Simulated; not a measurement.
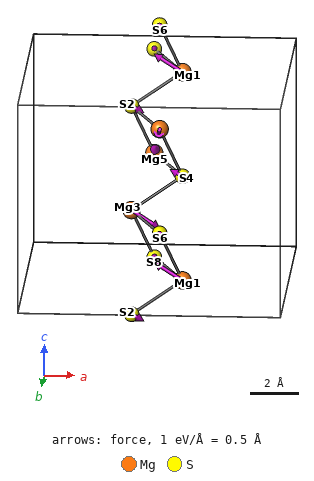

Starting geometry of a wire of composition MgS with the computed forces as purple arrows. A ball-and-stick model of the cell of the calculation, with the vacuum cut short, seen from a free direction.

Case: wire along [1 1 1], 8 atoms a period.

Theory: DFT PBE, scalar-relativistic, plane waves, PAW.

Input
```yaml
crystal:
  lattice:
    - [11.1, 0.0, 0.0]
    - [0.0, 13.0, 0.0]
    - [0.0, 0.0, 9.0581326342]
  atoms:
    - { symbol: Mg, position: [0.5961721773, 0.5, 0.0] }
    - { symbol: S, position: [0.4038278227, 0.5, 0.8333333333] }
    - { symbol: Mg, position: [0.4038278227, 0.5, 0.3333333333] }
    - { symbol: S, position: [0.5961721773, 0.5, 0.5] }
    - { symbol: Mg, position: [0.5, 0.6422295063, 0.6666666667] }
    - { symbol: S, position: [0.5, 0.3577704937, 0.1666666667] }
    - { symbol: Mg, position: [0.5, 0.3577704937, 0.6666666667] }
    - { symbol: S, position: [0.5, 0.6422295063, 0.1666666667] }
basis:
  ecutwfc: 420
kpoints:
  mp_grid: { grid: [1, 1, 4] }
hamiltonian:
  xc: pbe
scf:
  occupations: { method: gaussian, width: 0.05 }
output:
  forces: true
  stress: true
  eigenvalues: true
  populations: true
  write_density: true
  write_potential: true
  elf: true
  volumetric_format: npy
relax:
  adjacent_minimum: "off"
  f_tol: 0.02
  max_steps: 45
  cell: { fix: [a, b, alpha, beta, gamma], stress_tol: 0.03 }
```

Run as
```bash
dft run input.yaml --threads 4 --pin off --max-ram 9216MiB --backend cpu --events-out ev --progress --plain --runs-dir out
```

**Is this structure relaxed? If not, where do the atoms go?**

It isn't relaxed: the largest force vector, on Mg atoms, is 2.89 eV/Å. The final displacements follow the starting forces only in part (cosine between the two patterns 0.67). The largest moves relative to the layer's centre, 2.74 Å, are those of Mg1 and Mg3. By element the largest moves are Mg 2.74 Å, S 1.23 Å. Along the periodic axis the drawn cell goes c 9.058 → 4.786 Å (−47.2 %). Among the contacts that change: Mg1–S2 7.845 → 2.435 Å, Mg5–S8 4.529 → 2.436 Å, Mg1–S2 (another image) 2.615 → 2.436 Å, Mg1–S6 2.615 → 2.543 Å. New near contacts form: Mg1–S2 (7.84 → 2.43 Å), Mg3–S4 (7.84 → 2.43 Å), Mg5–S8 (4.53 → 2.44 Å), S6–Mg7 (4.53 → 2.44 Å). Among the angles between lasting bonds that change: S2–Mg7–S4 90.0° → 104.5°, Mg5–S4–Mg7 90.0° → 75.5°, Mg1–S6–Mg3 90.0° → 75.5°. Over 24 accepted moves (25 points after the start) the energy falls by 9.839 eV per cell of the calculation. Largest force component: 2.4 eV/Å at the start, 0.0085 eV/Å at the end. The SCF was repeated once at an unchanged geometry on a basis and grid sized afresh for the cell, which shifted the energy by 1.3 meV per cell of the calculation at most.

Run time: the PBE cell relaxation behind this (8 atoms in its input) took 3.6 min (wall time) on 4 threads of Arm Neoverse N1, with a peak memory of 1.4 GiB. The host was shared, so the time is rough. The program was a development build.
